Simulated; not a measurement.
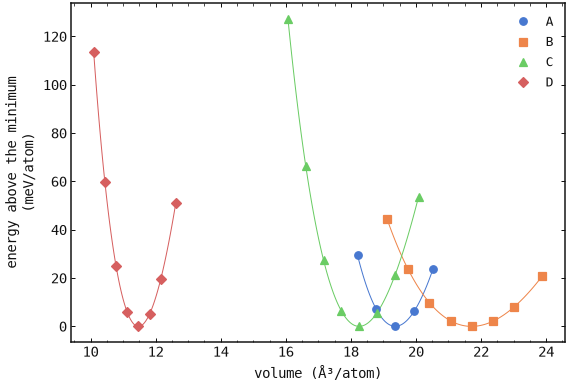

The picture above shows the energy above the minimum against volume, with one curve for each compound, for CdAu, LiPb, YRh and ZnNi (all in space group Pm-3m (No. 221)). The labels are replaced by letters.

Computed with an electronic-structure code: third-order Birch-Murnaghan fit to density functional energies at scaled volumes of the given relaxed cell, shape and atoms relaxed at each volume (as far as symmetry leaves them free); energies count from the fitted minimum; plane waves with PAW datasets, Γ-centred k mesh. Level: PBEsol, no spin polarisation.

```tsv
setting	value
wave cutoff	420 eV
occupations	Gaussian
smearing width	0.1 eV
```

Which letter stands for which compound?

Answer. A: YRh; B: LiPb; C: CdAu; D: ZnNi.

Caveats: no spin polarisation, a magnetic state may lie lower (ZnNi).

Run times: 29 of the runs behind this (inputs of 2 atoms) needed 1.6 to 16 s of wall time each (median 3.1 s), on 1 to 4 threads of various AMD EPYC, Arm Neoverse and Intel Xeon processors. The hosts were shared, so the times are rough. The program was a development build.
